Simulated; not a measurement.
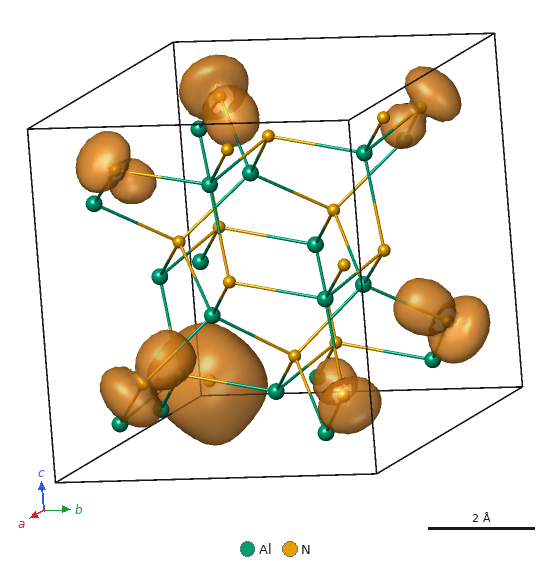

Figure. Al18N19 (cell with a defect). Isosurfaces of the spin density at +0.04 (orange) and −0.04 e/Å³ (purple), seen slightly off an axis. Sticks mark near contacts.

Spin-polarised.

The calculation used DFT PBE, scalar-relativistic, plane waves, PAW.

Core electrons are frozen (PAW), and the valence fields are smoothed inside the atomic spheres.

**Which atoms carry the moments, and with what signs?**

The largest spin moments sit on N: +1.4 μB in one cell of 37 atoms, with smaller moments on other sites: N (up to +0.18 μB): with much of the spin spread outside that site. The cell of the calculation (37 atoms) carries 3.0 μB of net spin moment. Only one sign reaches the isovalue.

The PBE relaxation behind this (37 atoms in its input) took 91 s on 4 threads of AMD EPYC 7R43 (Zen 3), with a peak memory of 1.2 GiB. The host was shared, so the time is rough. The program was a development build.
